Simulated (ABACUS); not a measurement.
# Band-structure run of Mg2Ge (part 1 of 2)

- system: Mg2Ge (Fm-3m, 3 atoms in the cell)
- method: Kohn-Sham DFT of a periodic cell, PBEsol, PseudoDojo NC SR 0.4.1 PBEsol standard, no spin polarisation (ABACUS 3.10.1)

The structure derives from an entry of the Crystallography Open Database.

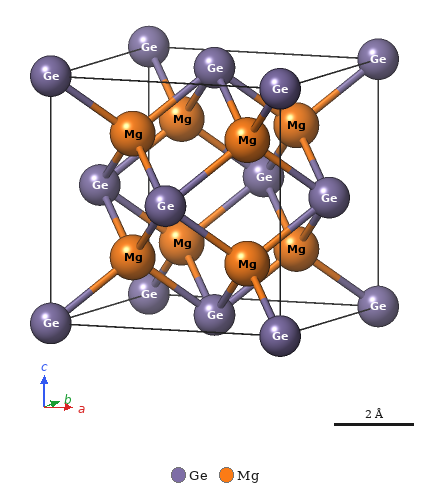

*The input geometry (ball-and-stick view of the cell 4 times as large as that of the calculation, set on its symmetry axes, seen slightly off an axis).*

Near neighbours in the crystal (not all of them lie inside the picture): Ge has 8 Mg at 2.76 Å; Mg has 4 Ge at 2.76 Å.

## The input
```python
"""ABACUS run from a structure file: ASE reads it, the script writes STRU, KPT and INPUT."""
import re
import subprocess
import spglib
from ase import Atoms
from ase.io import read
from ase.units import Bohr

atoms = read("Mg2Ge.cif")
cell, frac, numbers = spglib.standardize_cell((atoms.cell[:], atoms.get_scaled_positions(), atoms.numbers), to_primitive=True, symprec=1e-4)
atoms = Atoms(numbers=numbers, cell=cell, scaled_positions=frac, pbc=True)  # the primitive cell
atoms = atoms[(-atoms.numbers).argsort(kind="stable")]  # ABACUS lists atoms element by element
pseudo = {'Ge': 'Ge.upf', 'Mg': 'Mg.upf'}
orbital = {}
magmoms = None
kmesh = [6, 6, 6]
params = {
    'suffix': 'Mg2Ge',
    'calculation': 'scf',
    'basis_type': 'pw',
    'pseudo_dir': './',
    'symmetry': 1,
    'dft_functional': 'pbesol',
    'ecutwfc': 84,
    'pseudo_rcut': 10,
    'nspin': 1,
    'nbands': 27,
    'ks_solver': 'dav',
    'smearing_method': 'fd',
    'smearing_sigma': 0.00367493,
    'scf_thr': 1e-08,
    'scf_nmax': 100,
    'mixing_type': 'broyden',
    'mixing_beta': 0.7,
    'cal_force': 1,
    'cal_stress': 1,
    'out_chg': 1,
    'kpar': 4,
}

symbols = atoms.get_chemical_symbols()
elements = list(dict.fromkeys(symbols))
lines = ["ATOMIC_SPECIES"] + [f"{e} {atoms.get_masses()[symbols.index(e)]:.4f} {pseudo[e]}" for e in elements]
if orbital:
    lines += ["", "NUMERICAL_ORBITAL"] + [orbital[e] for e in elements]
lines += ["", "LATTICE_CONSTANT", f"{1 / Bohr:.10f}", "", "LATTICE_VECTORS"]
lines += [" ".join(f"{x:.10f}" for x in v) for v in atoms.cell]
lines += ["", "ATOMIC_POSITIONS", "Direct"]
for e in elements:
    lines += ["", e, "0.0", str(symbols.count(e))]
    for i, p in enumerate(atoms.get_scaled_positions(wrap=False)):
        if symbols[i] == e:
            mag = "" if magmoms is None else " mag " + " ".join(str(x) for x in (magmoms[i] if isinstance(magmoms[i], list) else [magmoms[i]]))
            lines.append(" ".join(f"{x:.10f}" for x in p) + " 1 1 1" + mag)
open("STRU", "w").write("\n".join(lines) + "\n")
open("KPT", "w").write("K_POINTS\n0\nGamma\n%d %d %d 0 0 0\n" % tuple(kmesh))
open("INPUT", "w").write("INPUT_PARAMETERS\n" + "".join(f"{k:<20s}{v}\n" for k, v in params.items()))

done = subprocess.run(['mpirun', '-np', '4', 'abacus'])
if done.returncode:
    raise SystemExit(done.returncode)
log = open("OUT.Mg2Ge/running_scf.log").read()
print("final energy (eV):", re.findall(r"FINAL_ETOT_IS (\S+)", log))
```

## File Mg2Ge.cif
```
data_Mg2Ge
_cell_length_a 6.37800000
_cell_length_b 6.37800000
_cell_length_c 6.37800000
_cell_angle_alpha 90.00000000
_cell_angle_beta 90.00000000
_cell_angle_gamma 90.00000000
_space_group_name_H-M_alt 'Fm-3m'
_space_group_name_Hall '-F 4 2 3'
_space_group_IT_number 225
loop_
_space_group_symop_operation_xyz
'x,y,z'
'-x,-y,-z'
'-y,x,z'
'y,-x,-z'
'-x,-y,z'
'x,y,-z'
'y,-x,z'
'-y,x,-z'
'x,-y,-z'
'-x,y,z'
'-y,-x,-z'
'y,x,z'
'-x,y,-z'
'x,-y,z'
'y,x,-z'
'-y,-x,z'
'z,x,y'
'-z,-x,-y'
'z,-y,x'
'-z,y,-x'
'z,-x,-y'
'-z,x,y'
'z,y,-x'
'-z,-y,x'
'-z,x,-y'
'z,-x,y'
'-z,-y,-x'
'z,y,x'
'-z,-x,y'
'z,x,-y'
'-z,y,x'
'z,-y,-x'
'y,z,x'
'-y,-z,-x'
'x,z,-y'
'-x,-z,y'
'-y,z,-x'
'y,-z,x'
'-x,z,y'
'x,-z,-y'
'-y,-z,x'
'y,z,-x'
'-x,-z,-y'
'x,z,y'
'y,-z,-x'
'-y,z,x'
'x,-z,y'
'-x,z,-y'
'x,y+1/2,z+1/2'
'-x,-y+1/2,-z+1/2'
'-y,x+1/2,z+1/2'
'y,-x+1/2,-z+1/2'
'-x,-y+1/2,z+1/2'
'x,y+1/2,-z+1/2'
'y,-x+1/2,z+1/2'
'-y,x+1/2,-z+1/2'
'x,-y+1/2,-z+1/2'
'-x,y+1/2,z+1/2'
'-y,-x+1/2,-z+1/2'
'y,x+1/2,z+1/2'
'-x,y+1/2,-z+1/2'
'x,-y+1/2,z+1/2'
'y,x+1/2,-z+1/2'
'-y,-x+1/2,z+1/2'
'z,x+1/2,y+1/2'
'-z,-x+1/2,-y+1/2'
'z,-y+1/2,x+1/2'
'-z,y+1/2,-x+1/2'
'z,-x+1/2,-y+1/2'
'-z,x+1/2,y+1/2'
'z,y+1/2,-x+1/2'
'-z,-y+1/2,x+1/2'
'-z,x+1/2,-y+1/2'
'z,-x+1/2,y+1/2'
'-z,-y+1/2,-x+1/2'
'z,y+1/2,x+1/2'
'-z,-x+1/2,y+1/2'
'z,x+1/2,-y+1/2'
'-z,y+1/2,x+1/2'
'z,-y+1/2,-x+1/2'
'y,z+1/2,x+1/2'
'-y,-z+1/2,-x+1/2'
'x,z+1/2,-y+1/2'
'-x,-z+1/2,y+1/2'
'-y,z+1/2,-x+1/2'
'y,-z+1/2,x+1/2'
'-x,z+1/2,y+1/2'
'x,-z+1/2,-y+1/2'
'-y,-z+1/2,x+1/2'
'y,z+1/2,-x+1/2'
'-x,-z+1/2,-y+1/2'
'x,z+1/2,y+1/2'
'y,-z+1/2,-x+1/2'
'-y,z+1/2,x+1/2'
'x,-z+1/2,y+1/2'
'-x,z+1/2,-y+1/2'
'x+1/2,y,z+1/2'
'-x+1/2,-y,-z+1/2'
'-y+1/2,x,z+1/2'
'y+1/2,-x,-z+1/2'
'-x+1/2,-y,z+1/2'
'x+1/2,y,-z+1/2'
'y+1/2,-x,z+1/2'
'-y+1/2,x,-z+1/2'
'x+1/2,-y,-z+1/2'
'-x+1/2,y,z+1/2'
'-y+1/2,-x,-z+1/2'
'y+1/2,x,z+1/2'
'-x+1/2,y,-z+1/2'
'x+1/2,-y,z+1/2'
'y+1/2,x,-z+1/2'
'-y+1/2,-x,z+1/2'
'z+1/2,x,y+1/2'
'-z+1/2,-x,-y+1/2'
'z+1/2,-y,x+1/2'
'-z+1/2,y,-x+1/2'
'z+1/2,-x,-y+1/2'
'-z+1/2,x,y+1/2'
'z+1/2,y,-x+1/2'
'-z+1/2,-y,x+1/2'
'-z+1/2,x,-y+1/2'
'z+1/2,-x,y+1/2'
'-z+1/2,-y,-x+1/2'
'z+1/2,y,x+1/2'
'-z+1/2,-x,y+1/2'
'z+1/2,x,-y+1/2'
'-z+1/2,y,x+1/2'
'z+1/2,-y,-x+1/2'
'y+1/2,z,x+1/2'
'-y+1/2,-z,-x+1/2'
'x+1/2,z,-y+1/2'
'-x+1/2,-z,y+1/2'
'-y+1/2,z,-x+1/2'
'y+1/2,-z,x+1/2'
'-x+1/2,z,y+1/2'
'x+1/2,-z,-y+1/2'
'-y+1/2,-z,x+1/2'
'y+1/2,z,-x+1/2'
'-x+1/2,-z,-y+1/2'
'x+1/2,z,y+1/2'
'y+1/2,-z,-x+1/2'
'-y+1/2,z,x+1/2'
'x+1/2,-z,y+1/2'
'-x+1/2,z,-y+1/2'
'x+1/2,y+1/2,z'
'-x+1/2,-y+1/2,-z'
'-y+1/2,x+1/2,z'
'y+1/2,-x+1/2,-z'
'-x+1/2,-y+1/2,z'
'x+1/2,y+1/2,-z'
'y+1/2,-x+1/2,z'
'-y+1/2,x+1/2,-z'
'x+1/2,-y+1/2,-z'
'-x+1/2,y+1/2,z'
'-y+1/2,-x+1/2,-z'
'y+1/2,x+1/2,z'
'-x+1/2,y+1/2,-z'
'x+1/2,-y+1/2,z'
'y+1/2,x+1/2,-z'
'-y+1/2,-x+1/2,z'
'z+1/2,x+1/2,y'
'-z+1/2,-x+1/2,-y'
'z+1/2,-y+1/2,x'
'-z+1/2,y+1/2,-x'
'z+1/2,-x+1/2,-y'
'-z+1/2,x+1/2,y'
'z+1/2,y+1/2,-x'
'-z+1/2,-y+1/2,x'
'-z+1/2,x+1/2,-y'
'z+1/2,-x+1/2,y'
'-z+1/2,-y+1/2,-x'
'z+1/2,y+1/2,x'
'-z+1/2,-x+1/2,y'
'z+1/2,x+1/2,-y'
'-z+1/2,y+1/2,x'
'z+1/2,-y+1/2,-x'
'y+1/2,z+1/2,x'
'-y+1/2,-z+1/2,-x'
'x+1/2,z+1/2,-y'
'-x+1/2,-z+1/2,y'
'-y+1/2,z+1/2,-x'
'y+1/2,-z+1/2,x'
'-x+1/2,z+1/2,y'
'x+1/2,-z+1/2,-y'
'-y+1/2,-z+1/2,x'
'y+1/2,z+1/2,-x'
'-x+1/2,-z+1/2,-y'
'x+1/2,z+1/2,y'
'y+1/2,-z+1/2,-x'
'-y+1/2,z+1/2,x'
'x+1/2,-z+1/2,y'
'-x+1/2,z+1/2,-y'
loop_
_atom_site_label
_atom_site_type_symbol
_atom_site_symmetry_multiplicity
_atom_site_Wyckoff_symbol
_atom_site_fract_x
_atom_site_fract_y
_atom_site_fract_z
_atom_site_occupancy
Ge1 Ge 4 a 0.0000000000 0.0000000000 0.0000000000 1
Mg1 Mg 8 c 0.2500000000 0.2500000000 0.7500000000 1
```

## File INPUT
```
INPUT_PARAMETERS
suffix              Mg2Ge
calculation         scf
basis_type          pw
pseudo_dir          ./
symmetry            1
dft_functional      pbesol
ecutwfc             84
pseudo_rcut         10
nspin               1
nbands              27
ks_solver           dav
smearing_method     fd
smearing_sigma      0.00367493
scf_thr             1e-08
scf_nmax            100
mixing_type         broyden
mixing_beta         0.7
cal_force           1
cal_stress          1
out_chg             1
kpar                4
```

## File STRU
```
ATOMIC_SPECIES
Ge 72.6300 Ge.upf
Mg 24.3050 Mg.upf

LATTICE_CONSTANT
1.8897261258

LATTICE_VECTORS
0.0000000000 3.1890000000 3.1890000000
3.1890000000 0.0000000000 3.1890000000
3.1890000000 3.1890000000 0.0000000000

ATOMIC_POSITIONS
Direct

Ge
0.0
1
0.0000000000 0.0000000000 -0.0000000000 1 1 1

Mg
0.0
2
0.7500000000 0.7500000000 0.7500000000 1 1 1
0.2500000000 0.2500000000 0.2500000000 1 1 1
```

## File KPT
```
K_POINTS
0
Gamma
6 6 6 0 0 0
```

Run on 4 threads of Intel Xeon (Sapphire Rapids), 16 GiB of memory available, shared host.

Launched with:
```bash
OMP_NUM_THREADS=1 python run_abacus.py > log
```

## What the program printed
```
ABACUS v3.10.1

               Atomic-orbital Based Ab-initio Computation at UStc

 ------------------------------------------------------------------------------------

 READING GENERAL INFORMATION
                           global_out_dir = OUT.Mg2Ge/
                           global_in_card = INPUT
                               pseudo_dir = ./
                              orbital_dir =
                                    DSIZE = 4
                                    GSIZE = 1

 READING UNITCELL INFORMATION
                                    ntype = 2
                  lattice constant (Bohr) = 1.88973
              lattice constant (Angstrom) = 1

 READING ATOM TYPE 1
                               atom label = Ge
                      L=0, number of zeta = 1
                      L=1, number of zeta = 1
                      L=2, number of zeta = 1
             number of atom for this type = 1

 READING ATOM TYPE 2
                               atom label = Mg
                      L=0, number of zeta = 1
                      L=1, number of zeta = 1
                      L=2, number of zeta = 1
             number of atom for this type = 2

                        TOTAL ATOM NUMBER = 3
DIRECT COORDINATES
    atom                   x                   y                   z     mag                  vx                  vy                  vz
taud_Ge1            0.0000000000        0.0000000000        0.0000000000  0.0000        0.0000000000        0.0000000000        0.0000000000
taud_Mg1            0.7500000000        0.7500000000        0.7500000000  0.0000        0.0000000000        0.0000000000        0.0000000000
taud_Mg2            0.2500000000        0.2500000000        0.2500000000  0.0000        0.0000000000        0.0000000000        0.0000000000

                          Volume (Bohr^3) = 437.714
                             Volume (A^3) = 64.8624

 Lattice vectors: (Cartesian coordinate: in unit of a_0)
                   +0              +3.189              +3.189
               +3.189                  +0              +3.189
               +3.189              +3.189                  +0
 Reciprocal vectors: (Cartesian coordinate: in unit of 2 pi/a_0)
            -0.156789           +0.156789           +0.156789
            +0.156789           -0.156789           +0.156789
            +0.156789           +0.156789           -0.156789
 The esolver type has been set to : ksdft_pw

                PAO radial cut off (Bohr) = 10

 Read in pseudopotential file is Ge.upf
                     pseudopotential type = NC
          exchange-correlation functional = PBESOL
                 nonlocal core correction = 1
                        valence electrons = 14
                                     lmax = 2
                           number of zeta = 3
                     number of projectors = 6
                           L of projector = 0
                           L of projector = 0
                           L of projector = 1
                           L of projector = 1
                           L of projector = 2
                           L of projector = 2
                PAO radial cut off (Bohr) = 10

 Read in pseudopotential file is Mg.upf
                     pseudopotential type = NC
          exchange-correlation functional = PBESOL
                 nonlocal core correction = 0
                        valence electrons = 10
                                     lmax = 1
                           number of zeta = 3
                     number of projectors = 4
                           L of projector = 0
                           L of projector = 0
                           L of projector = 1
                           L of projector = 1
     initial pseudo atomic orbital number = 19

 SETUP THE ELECTRONS NUMBER
            electron number of element Ge = 14
      total electron number of element Ge = 14
            electron number of element Mg = 10
      total electron number of element Mg = 20
            AUTOSET number of electrons:  = 34
                           occupied bands = 17
                                   NBANDS = 27
                                   NLOCAL = 27

%%%%%%%%%%%%%%%%%%%%%%%%%%%%%%%%%%%%%%%%%%%%%%%%%%%%%%%%%%%%%%%%%%%%%%%%%%%%%%%%%%%%%%%%%%%%%%%%%%%%%%%%%%
 Warning: the number of valence electrons in pseudopotential > 4 for Ge: [Ar] 3d10 4s2 4p2
 Warning: the number of valence electrons in pseudopotential > 2 for Mg: [Ne] 3s2
 Pseudopotentials with additional electrons can yield (more) accurate outcomes, but may be less efficient.
 If you're confident that your chosen pseudopotential is appropriate, you can safely ignore this warning.
%%%%%%%%%%%%%%%%%%%%%%%%%%%%%%%%%%%%%%%%%%%%%%%%%%%%%%%%%%%%%%%%%%%%%%%%%%%%%%%%%%%%%%%%%%%%%%%%%%%%%%%%%%

 SETUP THE PLANE WAVE BASIS
 energy cutoff for charge/potential (unit:Ry) = 336
            fft grid for charge/potential = [ 50, 50, 50 ]
                        fft grid division = [ 1, 1, 1 ]
        big fft grid for charge/potential = [ 50, 50, 50 ]
                                     nbxx = 125000
                                     nrxx = 125000

 SETUP PLANE WAVES FOR CHARGE/POTENTIAL
                    number of plane waves = 45671
                         number of sticks = 1675

 PARALLEL PW FOR CHARGE/POTENTIAL
     PROC   COLUMNS(POT)             PW
        1           1675          45671
 --------------- sum -------------------
        1           1675          45671
                            number of |g| = 416
                                  max |g| = 30.3843
                                  min |g| = 0

----------- Double Check Mixing Parameters Begin ------------
mixing_type: broyden
mixing_beta: 0.7
mixing_gg0: 1
mixing_gg0_min: 0.1
mixing_ndim: 8
----------- Double Check Mixing Parameters End ------------

 LATTICE VECTORS: (CARTESIAN COORDINATE: IN UNIT OF A0)
                   +0              +3.189              +3.189
               +3.189                  +0              +3.189
               +3.189              +3.189                  +0
                       right hand lattice = 1
                                   NORM_A = 4.50993
                                   NORM_B = 4.50993
                                   NORM_C = 4.50993
                           ALPHA (DEGREE) = 60
                           BETA  (DEGREE) = 60
                           GAMMA (DEGREE) = 60

 The lattice vectors have been changed (STRU_SIMPLE.cif)

(for optimal symmetric configuration:)
                             BRAVAIS TYPE = 3
                     BRAVAIS LATTICE NAME = 03. Cubic F (face-centered)
                                    ibrav = 3
                                    IBRAV = 3
                                  BRAVAIS = FACE CENTERED CUBIC
                       LATTICE CONSTANT A = 6.378
Original cell was already a primitive cell.
                        ROTATION MATRICES = 48
              PURE POINT GROUP OPERATIONS = 48
                   SPACE GROUP OPERATIONS = 48
                              POINT GROUP = O_h
               POINT GROUP IN SPACE GROUP = O_h
```
